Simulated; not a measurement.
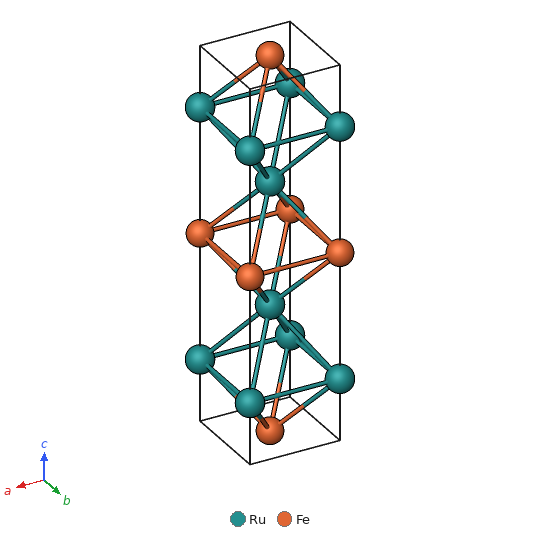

FeRu2, space group I4/mmm (No. 139), a = 2.655 Å, b = 2.655 Å, c = 11.066 Å, α = 90.00°, β = 90.00°, γ = 90.00°

```csv
site,Wyckoff,x,y,z
Ru,4e,0.0000,0.0000,0.8358
Fe,2b,0.5000,0.5000,0.0000
```

Source: coordinates from a relaxation with the program, DFT PBE, scalar-relativistic, plane waves, PAW.

**Compute the Voronoi cell of each site (no radii): faces and volume.**

| site | faces above 1 % of the sphere | volume (Å³) | solid angle by neighbour (%) |
| --- | --- | --- | --- |
| Ru | 12 | 13.10 | Ru 65 Fe 35 |
| Fe | 12 | 12.80 | Ru 69 Fe 31 |

Weighted by multiplicity the volumes add up to the cell volume, 78.0 Å³.

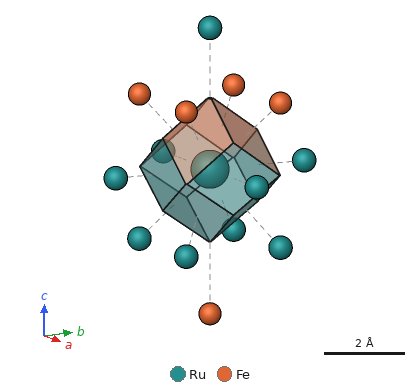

The computed Voronoi cell of Ru, with the neighbours that bound it.

Run time: the PBE cell relaxation behind this (3 atoms in its input) took 11 min on one thread of Intel Xeon 6975P-C (Granite Rapids), with a peak memory of 0.9 GiB. The host was shared, so the time is rough. The program was a development build.
